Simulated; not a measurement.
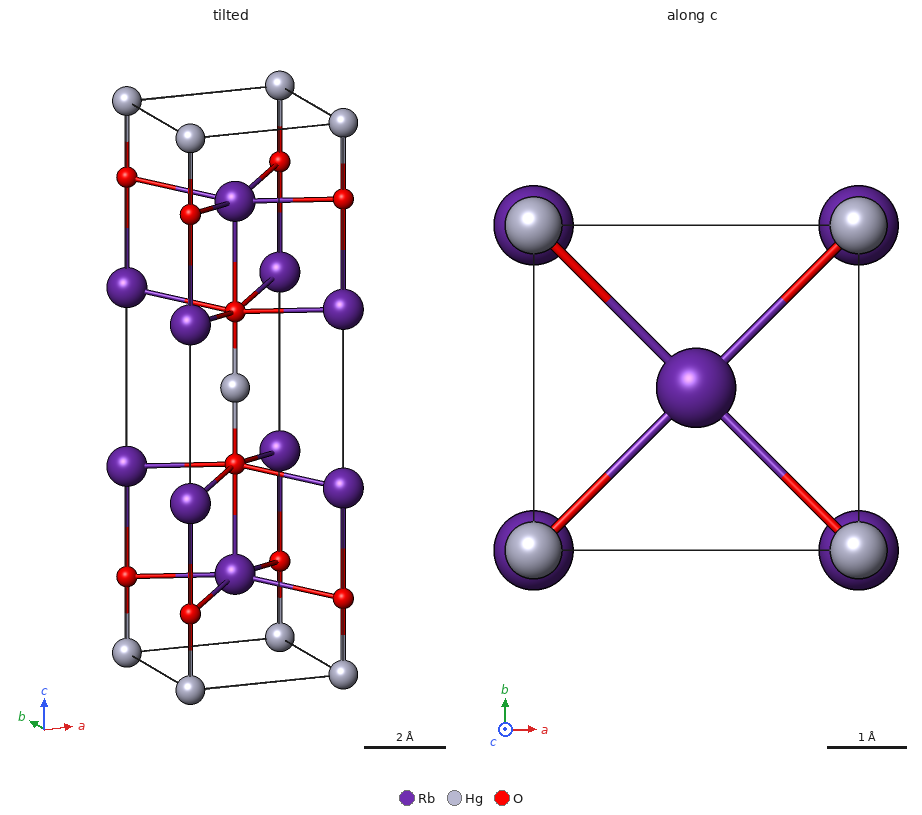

The crystal in a ball-and-stick representation, seen slightly off an axis and along the c axis. The conventional unit cell is drawn as a box.

Cell constants: a = 4.13 Å, b = 4.13 Å, c = 14.19 Å, α = 90.00°, β = 90.00°, γ = 90.00°.

Bonds shown: Hg–O up to 2.47 Å, O–Rb up to 3.58 Å (cut-off distances).

> What is the chemical formula?

Rb2HgO2. The cell holds 4 Rb, 2 Hg, 4 O, counting shared atoms by their share.

> What lattice type does the structure have?

Body-centred tetragonal.

> What is Hg bonded to?

Each Hg has two O in a linear arrangement at about 2.0 Å.

> What lies around O?

Each O has five Rb and one Hg in a distorted octahedral arrangement (about 2.8 to 2.9 Å to Rb, 2.0 Å to Hg).

> Is the bonded network molecular, chain-like, layered or three-dimensional?

With all bonds counted the structure is a three-dimensional framework. Leaving out the bonds to Rb, what remains is separate HgO2 groups.

The structure was taken from a structure as deposited in the Crystallography Open Database. Earlier steps of the study may have refined or changed the cell and positions. It was the input of a calculation with the program.

Timing: a run of the PBE single point behind this (5 atoms in its input) took 0.81 s on 4 threads of Intel Xeon 6975P-C (Granite Rapids), with a peak memory of 0.52 GiB. The command was `dft run input.yaml --threads 4 --pin off --max-ram 9216MiB --backend cpu --events-out ev --progress --plain --runs-dir out`. The host was shared, and the program was a development build.
